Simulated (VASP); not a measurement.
**Optical-spectrum calculation, with input and output: Ta2C (part 2 of 3)**

The same run, continued: Ta2C (P-3m1, 3 atoms in the cell); Kohn-Sham DFT of a periodic cell, LDA, VASP PAW LDA potentials, recommended, no spin polarisation (VASP 6.6.1); cutoff 520 eV, 10×10×6 k-mesh, fermi-dirac of 0.05 eV. The structure derives from an entry of the Crystallography Open Database. The settings are looser than a standard set-up, so the numbers are not reference values.

Geometry of the input (Å; fractional positions):
```
3.1059  0.0000  0.0000
-1.5530  2.6898  0.0000
0.0000  0.0000  4.9464
Ta 0.6667  0.3333  0.7480
Ta 0.3333  0.6667  0.2520
C  0.0000  0.0000  0.0000
```

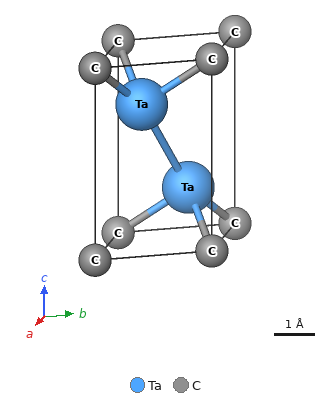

Figure 1. The structure as given in the input (ball-and-stick view of the cell of the calculation, seen slightly off an axis).

Parts of OUTCAR, continued:
```
 -----------------------------------------------------------------------------------
      1.55295      0.89660      3.69986        -0.000000      0.000000      0.080250
     -0.00000      1.79319      1.24654         0.000000     -0.000000     -0.080250
      0.00000      0.00000      0.00000         0.000000      0.000000      0.000000
 -----------------------------------------------------------------------------------
    total drift:                                0.000000     -0.000000     -0.000000

  FREE ENERGIE OF THE ION-ELECTRON SYSTEM (eV)
  ---------------------------------------------------
  free  energy   TOTEN  =       -37.6624813046 eV

  energy  without entropy=      -37.6555572755  energy(sigma->0) =      -37.65901929

 electrical conductivity sigma (Mega S m-1) (frequency dependency in vasprun.xml)
  --------------------------------------------------------------------------------------
       0.024       0.000       0.000
       0.000       0.024       0.000
       0.000       0.000       0.041

  frequency dependent IMAGINARY DIELECTRIC FUNCTION (independent particle, no local field effects) density-density
     E(ev)      X         Y         Z        XY        YZ        ZX
  --------------------------------------------------------------------------------------------------------------
     0.00000     0.00000     0.00000     0.00000     0.00000     0.00000     0.00000
     0.86727    46.40038    46.40038    38.59714     0.00000    -0.00000     0.00000
     1.73454    24.60915    24.60915    22.47515     0.00000     0.00000     0.00000
     2.60181    17.82908    17.82908    19.04901     0.00000     0.00000     0.00000
     3.46908    15.42147    15.42147    14.30324     0.00000     0.00000     0.00000
     4.33636    15.67816    15.67816    10.26984     0.00000    -0.00000     0.00000
     5.20363    10.79530    10.79530    10.72902     0.00000     0.00000     0.00000
     6.07090     9.62448     9.62448    11.05902     0.00000     0.00000     0.00000
     6.93817     6.70517     6.70517     9.93502     0.00000    -0.00000     0.00000
     7.80544     6.59835     6.59835     9.47350     0.00000    -0.00000     0.00000
     8.67271     5.88060     5.88060     5.95986     0.00000    -0.00000    -0.00000
     9.53998     6.49681     6.49681     4.39711     0.00000     0.00000     0.00000
    10.40725     5.14804     5.14804     4.35432     0.00000     0.00000    -0.00000
    11.27453     3.44054     3.44054     2.72011     0.00000    -0.00000    -0.00000
    12.14180     3.55569     3.55569     2.92047     0.00000     0.00000    -0.00000
    13.00907     2.30731     2.30731     3.27674     0.00000     0.00000    -0.00000
    13.87634     2.06900     2.06900     3.06582     0.00000    -0.00000    -0.00000
    14.74361     1.50865     1.50865     1.71768     0.00000    -0.00000    -0.00000
    15.61088     1.37952     1.37952     1.34001     0.00000    -0.00000    -0.00000
    16.47815     0.97231     0.97231     0.79514     0.00000    -0.00000    -0.00000
    17.34542     0.86443     0.86443     0.73618     0.00000    -0.00000     0.00000
    18.21270     0.70156     0.70156     0.52639     0.00000    -0.00000     0.00000
    19.07997     0.88940     0.88940     0.66638     0.00000     0.00000     0.00000
    19.94724     0.82108     0.82108     0.59710     0.00000    -0.00000     0.00000
    20.81451     0.51602     0.51602     0.44056     0.00000     0.00000     0.00000
    21.68178     0.48273     0.48273     0.45420     0.00000     0.00000     0.00000
    22.54905     0.36530     0.36530     0.40045     0.00000    -0.00000     0.00000
    23.41632     0.39117     0.39117     0.40623     0.00000     0.00000     0.00000
    24.28359     0.34034     0.34034     0.38839     0.00000     0.00000     0.00000
    25.15087     0.32376     0.32376     0.32800     0.00000     0.00000     0.00000
    26.01814     0.40907     0.40907     0.30459     0.00000     0.00000    -0.00000
    26.88541     0.31282     0.31282     0.23096     0.00000    -0.00000     0.00000
    27.75268     0.27005     0.27005     0.27927     0.00000    -0.00000    -0.00000
    28.61995     0.25198     0.25198     0.22205     0.00000    -0.00000    -0.00000
    29.48722     0.22348     0.22348     0.19329     0.00000     0.00000    -0.00000
    30.35449     0.19587     0.19587     0.20304     0.00000     0.00000     0.00000
    31.22176     0.18954     0.18954     0.18059     0.00000     0.00000     0.00000
    32.08904     0.17883     0.17883     0.19319     0.00000     0.00000    -0.00000
    32.95631     0.18167     0.18167     0.21033     0.00000    -0.00000     0.00000
    33.82358     0.35096     0.35096     0.43750     0.00000     0.00000     0.00000
    34.69085     1.00423     1.00423     1.12521     0.00000     0.00000     0.00000
    35.55812     1.25317     1.25317     1.18847     0.00000     0.00000     0.00000
    36.42539     1.60820     1.60820     1.51331     0.00000    -0.00000    -0.00000
    37.29266     1.76202     1.76202     1.91033     0.00000    -0.00000    -0.00000
    38.15993     1.72003     1.72003     1.37368     0.00000    -0.00000    -0.00000
    39.02721     1.65573     1.65573     1.39028     0.00000    -0.00000     0.00000
    39.89448     1.23198     1.23198     1.04964     0.00000     0.00000    -0.00000
    40.76175     0.70805     0.70805     0.76782     0.00000    -0.00000    -0.00000
    41.62902     0.63507     0.63507     0.71325     0.00000    -0.00000     0.00000
    42.49629     0.66026     0.66026     0.70195     0.00000    -0.00000     0.00000
    43.36356     0.51193     0.51193     0.42914     0.00000    -0.00000     0.00000
    44.23083     0.34468     0.34468     0.38634     0.00000     0.00000     0.00000
    45.09810     0.27739     0.27739     0.37357     0.00000    -0.00000    -0.00000
    45.96537     0.28093     0.28093     0.38304     0.00000    -0.00000    -0.00000
    46.83265     3.24827     3.24827     3.79277     0.00000     0.00000     0.00000
    47.69992     0.80110     0.80110     0.75780     0.00000     0.00000     0.00000
    48.56719     0.18871     0.18871     0.16753     0.00000     0.00000     0.00000
    49.43446     0.21345     0.21345     0.16752     0.00000    -0.00000    -0.00000
    50.30173     0.13816     0.13816     0.13638     0.00000    -0.00000    -0.00000
    51.16900     0.10904     0.10904     0.09748     0.00000     0.00000    -0.00000
    52.03627     0.07714     0.07714     0.06141     0.00000     0.00000     0.00000
    52.90354     0.07587     0.07587     0.05199     0.00000    -0.00000     0.00000
    53.77082     0.05788     0.05788     0.05957     0.00000     0.00000     0.00000
    54.63809     0.04674     0.04674     0.06177     0.00000    -0.00000    -0.00000
    55.50536     0.07476     0.07476     0.09268     0.00000     0.00000     0.00000
    56.37263     0.06486     0.06486     0.07257     0.00000     0.00000    -0.00000
    57.23990     0.04532     0.04532     0.06951     0.00000     0.00000    -0.00000
    58.10717     0.05453     0.05453     0.05079     0.00000     0.00000    -0.00000
    58.97444     0.06309     0.06309     0.06551     0.00000    -0.00000    -0.00000
    59.84171     0.05520     0.05520     0.04914     0.00000     0.00000     0.00000
    60.70899     0.03877     0.03877     0.03266     0.00000     0.00000     0.00000
    61.57626     0.04970     0.04970     0.04930     0.00000     0.00000    -0.00000
    62.44353     0.03697     0.03697     0.03270     0.00000    -0.00000    -0.00000
    63.31080     0.05204     0.05204     0.05695     0.00000    -0.00000    -0.00000
    64.17807     0.03415     0.03415     0.03327     0.00000     0.00000    -0.00000
    65.04534     0.04312     0.04312     0.03676     0.00000    -0.00000    -0.00000
    65.91261     0.04825     0.04825     0.03769     0.00000     0.00000     0.00000
    66.77988     0.03684     0.03684     0.02975     0.00000    -0.00000    -0.00000
    67.64716     0.02270     0.02270     0.02183     0.00000    -0.00000     0.00000
    68.51443     0.01794     0.01794     0.02063     0.00000     0.00000    -0.00000
    69.38170     0.02010     0.02010     0.01789     0.00000     0.00000     0.00000
    70.24897     0.01016     0.01016     0.01543     0.00000    -0.00000    -0.00000
    71.11624     0.00347     0.00347     0.00423     0.00000     0.00000    -0.00000
    71.98351     0.00135     0.00135     0.00142     0.00000     0.00000     0.00000
    72.85078     0.00112     0.00112     0.00114     0.00000     0.00000     0.00000
    73.71805     0.00100     0.00100     0.00100     0.00000     0.00000     0.00000
    74.58533     0.00091     0.00091     0.00091     0.00000     0.00000     0.00000
    75.45260     0.00084     0.00084     0.00084     0.00000     0.00000     0.00000
    76.31987     0.00079     0.00079     0.00078     0.00000     0.00000     0.00000
    77.18714     0.00074     0.00074     0.00074     0.00000     0.00000     0.00000
    78.05441     0.00070     0.00070     0.00069     0.00000     0.00000     0.00000
    78.92168     0.00066     0.00066     0.00066     0.00000     0.00000     0.00000
    79.78895     0.00062     0.00062     0.00062     0.00000     0.00000     0.00000
    80.65622     0.00059     0.00059     0.00059     0.00000     0.00000     0.00000
    81.52349     0.00057     0.00057     0.00056     0.00000     0.00000     0.00000
    82.39077     0.00054     0.00054     0.00054     0.00000     0.00000     0.00000
    83.25804     0.00052     0.00052     0.00051     0.00000     0.00000     0.00000
    84.12531     0.00049     0.00049     0.00049     0.00000     0.00000     0.00000
    84.99258     0.00047     0.00047     0.00047     0.00000     0.00000     0.00000
    85.85985     0.00045     0.00045     0.00045     0.00000     0.00000     0.00000

  frequency dependent      REAL DIELECTRIC FUNCTION (independent particle, no local field effects) density-density
     E(ev)        X           Y           Z          XY          YZ          ZX
  --------------------------------------------------------------------------------------------------------------
     0.00000   122.48956   122.48956    75.16705     0.00000     0.00000     0.00000
     0.86727    19.09834    19.09834    24.09673     0.00000     0.00000    -0.00000
     1.73454     9.87654     9.87654     1.85552     0.00000    -0.00000    -0.00000
     2.60181     6.07171     6.07171     6.45121     0.00000     0.00000     0.00000
     3.46908     3.16007     3.16007     1.48637     0.00000    -0.00000    -0.00000
     4.33636     3.83777     3.83777     4.06537     0.00000    -0.00000     0.00000
     5.20363    -2.15952    -2.15952    -0.31807    -0.00000    -0.00000    -0.00000
     6.07090    -1.48185    -1.48185     4.97352    -0.00000    -0.00000    -0.00000
     6.93817    -2.17726    -2.17726    -0.64604    -0.00000     0.00000    -0.00000
     7.80544    -0.51711    -0.51711    -3.42533    -0.00000     0.00000    -0.00000
     8.67271    -0.67373    -0.67373    -3.77780    -0.00000     0.00000    -0.00000
     9.53998    -1.21144    -1.21144    -2.73848    -0.00000     0.00000    -0.00000
    10.40725    -2.95669    -2.95669    -1.98632    -0.00000    -0.00000    -0.00000
    11.27453    -1.74544    -1.74544    -1.60890    -0.00000    -0.00000    -0.00000
    12.14180    -2.04800    -2.04800    -0.90001    -0.00000    -0.00000    -0.00000
    13.00907    -2.05268    -2.05268    -1.80837    -0.00000    -0.00000    -0.00000
    13.87634    -1.66982    -1.66982    -1.68220    -0.00000    -0.00000    -0.00000
    14.74361    -1.56907    -1.56907    -2.15887    -0.00000    -0.00000    -0.00000
    15.61088    -1.17210    -1.17210    -1.67798    -0.00000    -0.00000    -0.00000
    16.47815    -0.83184    -0.83184    -1.20422    -0.00000     0.00000    -0.00000
    17.34542    -0.63221    -0.63221    -0.78885    -0.00000     0.00000     0.00000
    18.21270    -0.30541    -0.30541    -0.48301    -0.00000     0.00000    -0.00000
    19.07997    -0.17486    -0.17486    -0.17573    -0.00000     0.00000     0.00000
    19.94724    -0.34374    -0.34374    -0.17149    -0.00000     0.00000    -0.00000
    20.81451    -0.17892    -0.17892     0.02569    -0.00000    -0.00000    -0.00000
    21.68178    -0.00752    -0.00752     0.02299    -0.00000    -0.00000    -0.00000
    22.54905     0.18601     0.18601     0.19370    -0.00000    -0.00000    -0.00000
    23.41632     0.37828     0.37828     0.37821    -0.00000    -0.00000    -0.00000
    24.28359     0.37955     0.37955     0.25377    -0.00000    -0.00000    -0.00000
    25.15087     0.48469     0.48469     0.47626    -0.00000    -0.00000    -0.00000
    26.01814     0.57624     0.57624     0.47374    -0.00000    -0.00000    -0.00000
    26.88541     0.56414     0.56414     0.61192    -0.00000    -0.00000    -0.00000
    27.75268     0.66931     0.66931     0.63397    -0.00000    -0.00000    -0.00000
    28.61995     0.73948     0.73948     0.74038    -0.00000    -0.00000    -0.00000
    29.48722     0.81503     0.81503     0.83368    -0.00000    -0.00000    -0.00000
    30.35449     0.91056     0.91056     0.93909    -0.00000    -0.00000    -0.00000
    31.22176     1.02519     1.02519     1.05268     0.00000     0.00000    -0.00000
    32.08904     1.18273     1.18273     1.19989     0.00000    -0.00000    -0.00000
    32.95631     1.39554     1.39554     1.39001     0.00000    -0.00000    -0.00000
    33.82358     1.90781     1.90781     1.87851     0.00000     0.00000     0.00000
    34.69085     1.66936     1.66936     1.71136     0.00000     0.00000     0.00000
    35.55812     1.60422     1.60422     1.68098     0.00000    -0.00000    -0.00000
    36.42539     1.59823     1.59823     1.29612     0.00000    -0.00000    -0.00000
    37.29266     1.13091     1.13091     0.90893     0.00000    -0.00000    -0.00000
    38.15993     0.52993     0.52993     0.48687    -0.00000    -0.00000     0.00000
    39.02721     0.32277     0.32277     0.16643    -0.00000     0.00000     0.00000
    39.89448     0.09714     0.09714     0.26786    -0.00000     0.00000    -0.00000
    40.76175    -0.01991    -0.01991     0.06138    -0.00000    -0.00000     0.00000
    41.62902     0.21635     0.21635     0.19804    -0.00000     0.00000     0.00000
    42.49629     0.30576     0.30576     0.32686    -0.00000     0.00000    -0.00000
    43.36356     0.31632     0.31632     0.35436    -0.00000    -0.00000    -0.00000
    44.23083     0.41585     0.41585     0.47338    -0.00000    -0.00000    -0.00000
    45.09810     0.73085     0.73085     0.81885    -0.00000    -0.00000    -0.00000
    45.96537     1.18051     1.18051     1.24477     0.00000    -0.00000     0.00000
    46.83265     2.69265     2.69265     1.98760     0.00000    -0.00000    -0.00000
    47.69992    -1.62270    -1.62270    -1.55378    -0.00000     0.00000    -0.00000
    48.56719    -0.29295    -0.29295    -0.30821    -0.00000     0.00000    -0.00000
    49.43446    -0.02634    -0.02634     0.00342    -0.00000     0.00000    -0.00000
    50.30173     0.08599     0.08599     0.11067    -0.00000     0.00000    -0.00000
    51.16900     0.21403     0.21403     0.20812    -0.00000     0.00000    -0.00000
    52.03627     0.28764     0.28764     0.29736    -0.00000     0.00000    -0.00000
    52.90354     0.34529     0.34529     0.37074    -0.00000     0.00000    -0.00000
    53.77082     0.39598     0.39598     0.42033    -0.00000    -0.00000    -0.00000
    54.63809     0.46107     0.46107     0.50167    -0.00000    -0.00000    -0.00000
    55.50536     0.47462     0.47462     0.48625    -0.00000     0.00000    -0.00000
    56.37263     0.49594     0.49594     0.48366    -0.00000     0.00000    -0.00000
    57.23990     0.54251     0.54251     0.54379    -0.00000     0.00000    -0.00000
    58.10717     0.56092     0.56092     0.53838    -0.00000    -0.00000    -0.00000
    58.97444     0.57804     0.57804     0.56939    -0.00000     0.00000    -0.00000
    59.84171     0.58604     0.58604     0.58701    -0.00000     0.00000    -0.00000
    60.70899     0.61561     0.61561     0.61382    -0.00000     0.00000    -0.00000
    61.57626     0.62171     0.62171     0.61918    -0.00000    -0.00000    -0.00000
    62.44353     0.64403     0.64403     0.65044    -0.00000     0.00000    -0.00000
    63.31080     0.64853     0.64853     0.64822    -0.00000     0.00000    -0.00000
    64.17807     0.66355     0.66355     0.64802    -0.00000     0.00000    -0.00000
    65.04534     0.67334     0.67334     0.67439    -0.00000     0.00000    -0.00000
    65.91261     0.67702     0.67702     0.67581    -0.00000    -0.00000    -0.00000
    66.77988     0.67183     0.67183     0.68327    -0.00000     0.00000    -0.00000
    67.64716     0.68749     0.68749     0.69334    -0.00000     0.00000    -0.00000
    68.51443     0.69942     0.69942     0.70286    -0.00000     0.00000    -0.00000
    69.38170     0.70739     0.70739     0.71201    -0.00000     0.00000    -0.00000
    70.24897     0.71597     0.71597     0.71951    -0.00000     0.00000    -0.00000
    71.11624     0.72742     0.72742     0.72641    -0.00000     0.00000    -0.00000
    71.98351     0.74116     0.74116     0.74168    -0.00000     0.00000    -0.00000
    72.85078     0.75175     0.75175     0.75254    -0.00000     0.00000    -0.00000
    73.71805     0.76091     0.76091     0.76176    -0.00000     0.00000    -0.00000
    74.58533     0.76919     0.76919     0.77004    -0.00000     0.00000    -0.00000
    75.45260     0.77680     0.77680     0.77763    -0.00000     0.00000    -0.00000
    76.31987     0.78387     0.78387     0.78467    -0.00000     0.00000    -0.00000
    77.18714     0.79049     0.79049     0.79126    -0.00000     0.00000    -0.00000
    78.05441     0.79671     0.79671     0.79745    -0.00000     0.00000    -0.00000
    78.92168     0.80259     0.80259     0.80330    -0.00000     0.00000    -0.00000
    79.78895     0.80815     0.80815     0.80884    -0.00000     0.00000    -0.00000
    80.65622     0.81344     0.81344     0.81410    -0.00000     0.00000    -0.00000
    81.52349     0.81846     0.81846     0.81910    -0.00000     0.00000    -0.00000
    82.39077     0.82325     0.82325     0.82387    -0.00000     0.00000    -0.00000
    83.25804     0.82783     0.82783     0.82842    -0.00000     0.00000    -0.00000
    84.12531     0.83220     0.83220     0.83277    -0.00000     0.00000    -0.00000
    84.99258     0.83638     0.83638     0.83693    -0.00000     0.00000    -0.00000
    85.85985     0.84039     0.84039     0.84092    -0.00000     0.00000    -0.00000
```
